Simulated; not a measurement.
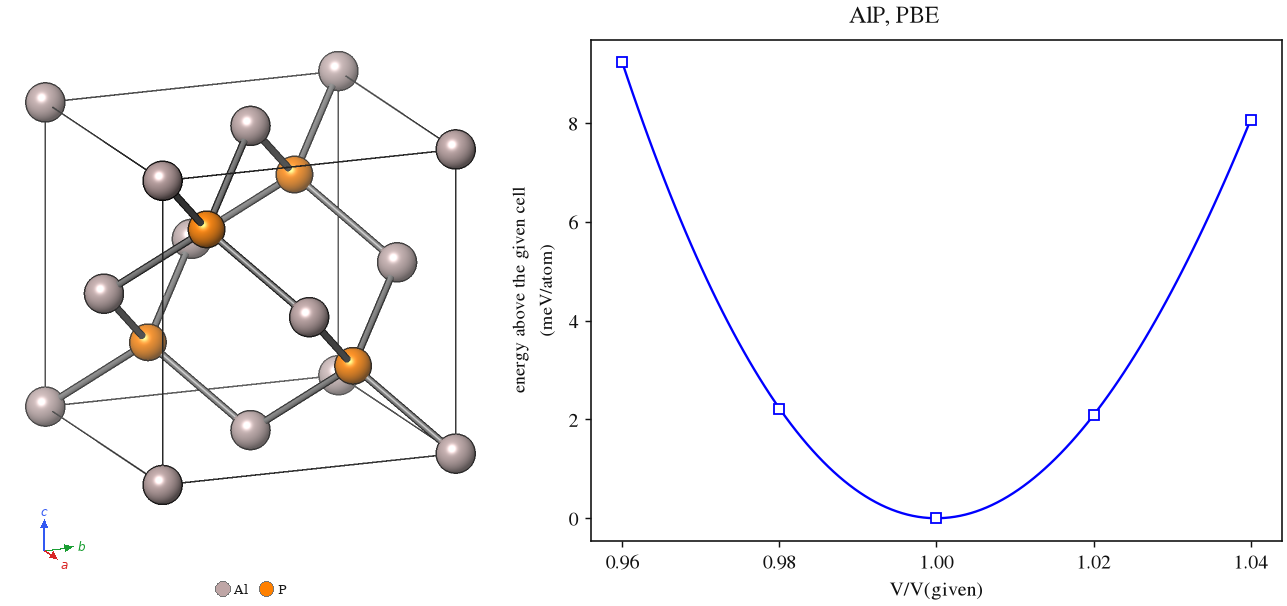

The picture above shows the energy above the given cell against V/V(given) for AlP, space group F-43m (No. 216). The conventional cell is drawn beside the plot.

Starting cell:
```
CELL_PARAMETERS angstrom
0.00000 2.75389 2.75389
2.75389 0.00000 2.75389
2.75389 2.75389 0.00000
ATOMIC_POSITIONS crystal
Al 0.00000 0.00000 0.00000
P 0.75000 0.75000 0.75000
```

Calculation: plane-wave density functional theory, PAW datasets, Gaussian smearing 0.05 eV: equation of state, the given cell scaled in volume with shape and atoms relaxed at each volume (as far as symmetry leaves them free); third-order Birch-Murnaghan fit. Level: PBE, no spin polarisation.

```tsv
setting	value
PAW set	soft_2
wave cutoff	420 eV
k mesh	10×10×10
```

V(given) is 20.89 Å³/atom.

From this curve and the settings, what does the calculation give for the pressure and gap on the k mesh at the same points?

The pressure falls from 3.670 GPa at V/V(given) 0.96 to −2.989 GPa at 1.04, and changes sign near 1.00. The gap on the k mesh stays open and runs from 1.552 eV at V/V(given) 0.96 to 1.704 eV at 1.04.

| V/V(given) | pressure (GPa) | gap on the k mesh (eV) |
| --- | --- | --- |
| 0.96 | 3.670 | 1.552 |
| 0.98 | 1.739 | 1.594 |
| 1.00 | −0.003 | 1.633 |
| 1.02 | −1.574 | 1.669 |
| 1.04 | −2.989 | 1.704 |

Time and hardware: 5 of the runs behind this (PBE single point; inputs of 2 atoms) needed 0.84 to 11 s of wall time each (median 0.87 s), on 2 threads of Arm Neoverse V2. Launch command: `dft run input.yaml --threads 2 --pin off --max-ram 2662MiB --backend cpu --events-out ev --progress --plain --runs-dir out`. The hosts were shared, so the times are rough. The program was a development build.
